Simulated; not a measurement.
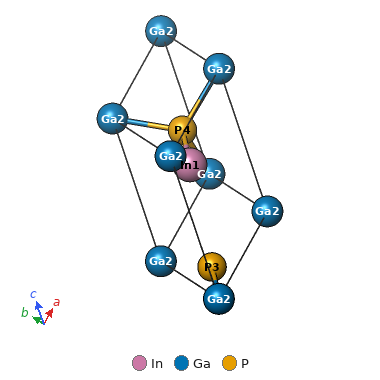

Three computed energy maps of cells of InGaP₂. The picture above is the structure of the first map.

Map 1

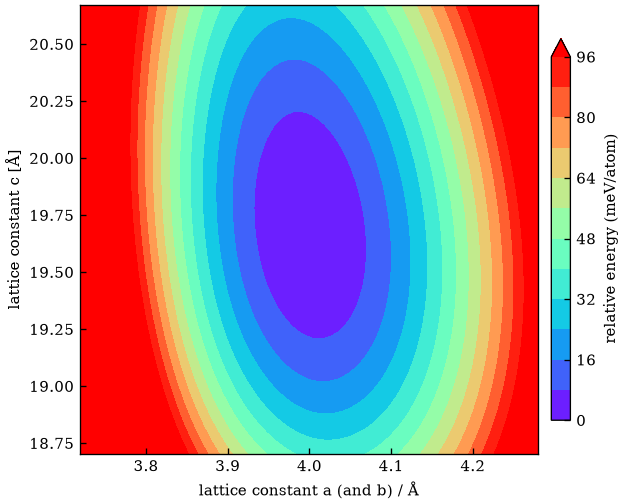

InGaP2 (R3m, No. 160; 4 atoms in the cell). The energy is mapped over the lattice constants a and c of the conventional cell. The first coordinate is: lattice constant a (and b); the second: lattice constant c. Nothing is relaxed (fractional coordinates fixed). The grid has 7 × 7 points. Points are written as (first, second). All energies are given in meV/atom relative to the lowest grid point. The band gap closes in part of the range. These are results of an electronic-structure code, DFT PBEsol, scalar-relativistic, plane waves, PAW, not measurements. Settings: cutoff 420 eV, k-mesh 9×9×9, gaussian smearing 0.05 eV, no spin polarisation.

The picture shows filled contours, one colour for all values above the top of the scale. Between grid points the surface is interpolated.

Map 2

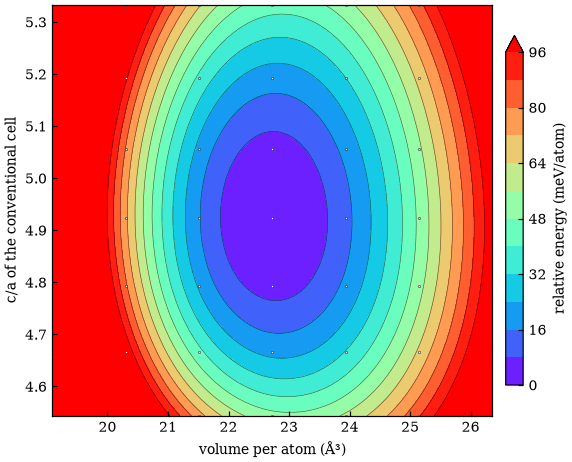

InGaP2 (R3m, No. 160; 4 atoms in the cell). The energy is mapped over volume and the cell's shape. First axis: volume per atom. Second axis: c/a of the conventional cell. Nothing is relaxed (fractional coordinates fixed). Grid: 7 × 7 points. Points are written as (first, second). Energies: meV/atom, counted from the lowest grid point. The band gap closes in part of the range. The calculation used DFT PBEsol, scalar-relativistic, plane waves, PAW. Settings: cutoff 420 eV, k-mesh 9×9×9, gaussian smearing 0.05 eV, no spin polarisation.

The picture shows filled contours, dots at the grid points, one colour for all values above the top of the scale. Between grid points the surface is interpolated.

Map 3

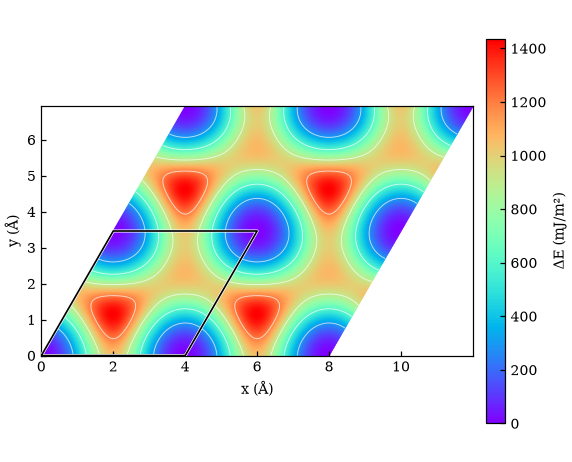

InGaP₂ (R3m, No. 160; 12 atoms in the cell). Gamma surface: rigid slide across a plane, one fault a cell; the plane is (0 0 −1) of the conventional cell, and the faces at the cut hold In and P. Places are given modulo a cell vector. The map is drawn in real space over the plane of the slide. Nothing is relaxed (rigid halves, spacing across the cut fixed). Grid: 6 × 6 points; 10 points were computed and 26 follow by symmetry. All energies are given in mJ/m² relative to the lowest grid point. These are results of DFT PBEsol, scalar-relativistic, plane waves, PAW, not measurements. Settings: cutoff 420 eV, k-mesh 8×8×2 in the order of the run's cell vectors, gaussian smearing 0.05 eV, no spin polarisation.

In the figure: a smooth colour map with a few white contour lines, the outline of one cell of the 2 × 2 shown. Between grid points the surface is interpolated.

### What does each map show?

Map 1: The lowest grid point is at (3.999 Å, 19.687 Å). No other kind of well shows on this grid. The highest grid point, (3.719 Å, 18.703 Å), lies 244 meV/atom above the lowest. Round the minimum the valley is somewhat tilted: raising lattice constant a (and b) shifts the best value of lattice constant c downwards (coupling k₁₂/√(k₁₁k₂₂) about 0.2).
Map 2: The lowest grid point is at (22.72 Å³, 4.923). No other kind of well shows on this grid. The highest grid point, (19.09 Å³, 4.543), lies 264 meV/atom above the lowest. Round the minimum the two coordinates are nearly uncoupled.
Map 3: The lowest grid point is at (0/6, 0/6) of the cell vectors. It is the only kind of minimum in the scanned range. The highest grid point, (2/6, 2/6) of the cell vectors, lies 1437 mJ/m² above the lowest. On the interpolated surface the easiest way out of the lowest well to its copy in the next cell or period passes a barrier of about 1000 mJ/m².

### Maps 1, 2, 3 start from a relaxed reference structure. Do they show a way to lower its energy?

No. In each of them the reference is the lowest point, within the accuracy of the grid, so it is stable against the distortions scanned (other distortions weren't tried).

PAW datasets: the set soft_1.

Timing: 3 timed runs behind this (inputs of 4 to 12 atoms) took 5.3 to 17 min of wall time each, on 1 to 2 threads of AMD EPYC 9R45 (Zen 5) or Arm Neoverse N1. Launch command of the longest: `dft run input.yaml --threads 2 --pin off --max-ram 4096MiB --backend cpu --events-out ev --progress --plain --runs-dir out`. The hosts were shared, so the times are rough. The program was a development build.
